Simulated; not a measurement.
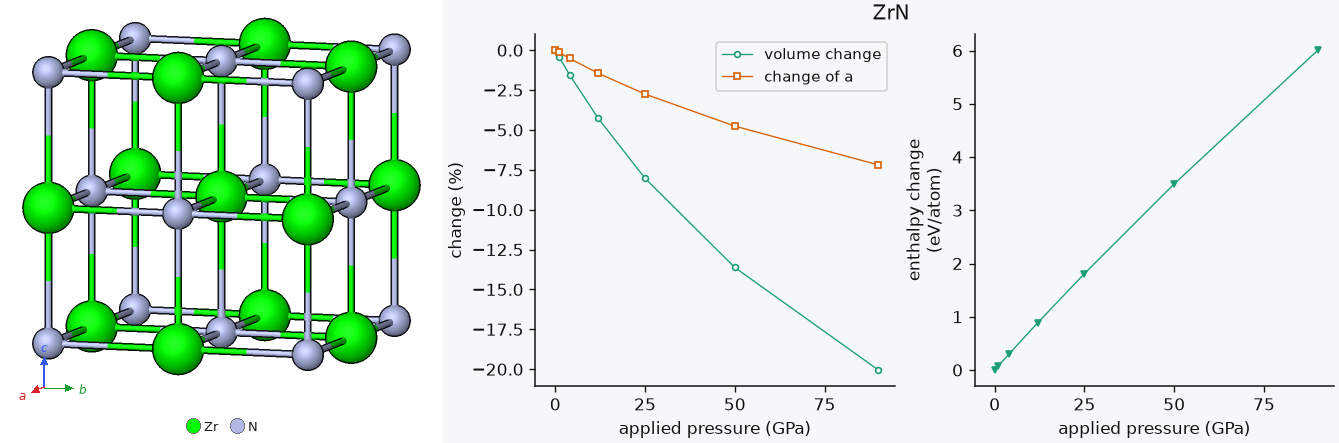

Plotted: volume change, change of a and enthalpy change against applied pressure for ZrN, space group Fm-3m (No. 225). The conventional cell is drawn beside the plot.

Cell as given: a = 3.249 Å, b = 3.249 Å, c = 3.249 Å, α = 60.00°, β = 60.00°, γ = 60.00°; 2 atoms.

Calculation: volume, enthalpy and cell of a crystal along a series of hydrostatic pressures at zero temperature, keeping its symmetry; changes are against the given cell; the k mesh follows the cell and the gap; plane waves with PAW datasets, Γ-centred k mesh; energies extrapolated to zero smearing. Level: PBE, no spin polarisation.

| setting | value |
| --- | --- |
| wave cutoff | 420 eV |
| occupations | Gaussian |
| k mesh at zero pressure | 16×16×16 |
| smearing width at zero pressure | 0.1 eV |

The change of b equals the change of a; the change of c equals the change of a.

The point at applied pressure −1 GPa is left out of the plot. What does the calculation give there?

```csv
applied pressure (GPa),volume change (%),change of a (%),enthalpy change (eV/atom)
-1,0.42,0.14,-0.08
```

Limits of the calculation: far from the equilibrium volume; no spin polarisation, a magnetic state may lie lower; odd electron count without spin.

Timing: 8 timed runs behind this (inputs of 2 atoms) needed 5 to 14 s of wall time each (median 8.9 s), on one thread of Arm Neoverse V1 or Intel Xeon Platinum 8488C (Sapphire Rapids). For example: PBE cell relaxation, 14 s. The hosts were shared, so the times are rough. The program was a development build.
